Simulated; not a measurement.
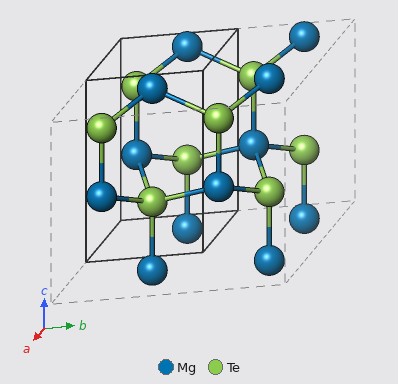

The image is a ball-and-stick drawing of a crystal, viewed from a general direction. The structure is repeated 2×2×1 times; solid lines mark one conventional unit cell.

MgTe, space group P6_3mc (No. 186), a = 4.56 Å, b = 4.56 Å, c = 7.41 Å, α = 90.00°, β = 90.00°, γ = 120.00°.

Level of theory and settings: DFT PBEsol, scalar-relativistic, plane waves, PAW, a 420 eV plane-wave basis, the zone sampled with 9×9×4 points, Gaussian smearing of 0.02 eV, no spin polarisation.

> Is the electronic structure metallic or gapped?

A semiconductor at this level, with a gap of 2.39 eV on the k-mesh (the true edges may lie between mesh points, so the gap can be somewhat smaller).

Origin of the cell: a structure based on an entry of the Crystallography Open Database. Relaxation method: DFT PBEsol, scalar-relativistic, plane waves, PAW.

Cost: the PBEsol cell relaxation behind this (4 atoms in its input) took 72 s on one thread (processor not recorded). Launch command: `dft run input.yaml --threads 1 --pin off --max-ram 3072MiB --backend cpu --events-out ev --progress --plain --runs-dir out`. The program was a development build.
